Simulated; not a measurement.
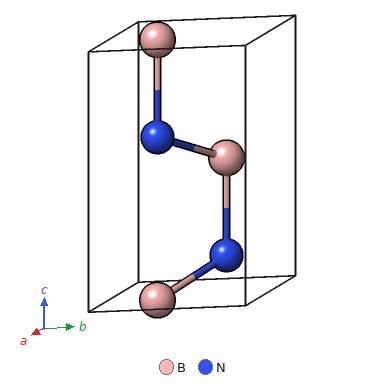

System: BN, space group P6_3mc (No. 186). The picture shows the cell.

The given structure:
```
CELL_PARAMETERS angstrom
2.55394 0.00000 0.00000
-1.27697 2.21178 0.00000
0.00000 0.00000 4.22685
ATOMIC_POSITIONS crystal
B 0.66667 0.33333 0.99972
B 0.33333 0.66667 0.49972
N 0.66667 0.33333 0.62528
N 0.33333 0.66667 0.12528
```

How it was computed, with an electronic-structure code: biaxial strain in the xy plane and strain along z of a crystal, fractional coordinates fixed, by plane-wave density functional theory with PAW datasets, free energies less that of the undisturbed cell, pressure positive in compression. Level: PBEsol, no spin polarisation.

wave cutoff 420 eV; k mesh 12×12×6; occupations Gaussian; smearing width 0.05 eV; k shift (0, 0, 0) (mesh steps); start as given.

Predict the map of the energy change and pressure over strain zz and strain xx = yy. The grid: strain zz −0.08, −0.04, 0, 0.04, 0.08 ; strain xx = yy −0.08, −0.04, 0, 0.04, 0.08.

At the origin the energy is lower than all eight neighbouring grid points, so a minimum lies at or close to the given structure. The energy change is least, 0 meV/atom, at strain zz of 0 and strain xx = yy of 0, and largest, 440 meV/atom, at strain zz of −0.08 and strain xx = yy of −0.08. Near the origin the softest direction lies along strain zz, turned by about 6° so that strain xx = yy takes the opposite sign; the curvature across the valley is 2.1 times that along it. The pressure is least, −60 GPa, at strain zz of 0.08 and strain xx = yy of 0.08, and largest, 138 GPa, at strain zz of −0.08 and strain xx = yy of −0.08.

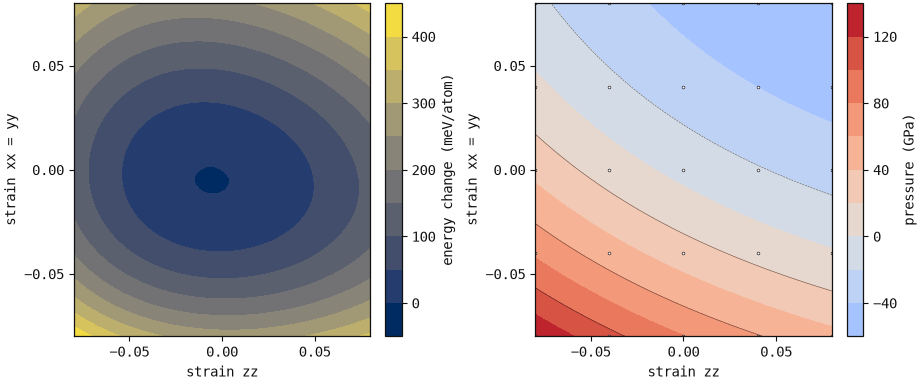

Caveats: reference crystal is not relaxed.

Cost: 25 of the runs behind this (PBEsol single point; inputs of 4 atoms) took 2.9 to 5.5 s of wall time each (median 4 s), on one thread of Intel Xeon at 2.5 GHz (Skylake/Cascade Lake). Launch command: `dft run input.yaml --threads 1 --pin off --max-ram 2560MiB --backend cpu --events-out ev --progress --plain --runs-dir out`. The hosts were shared with other jobs. The program was a development build.
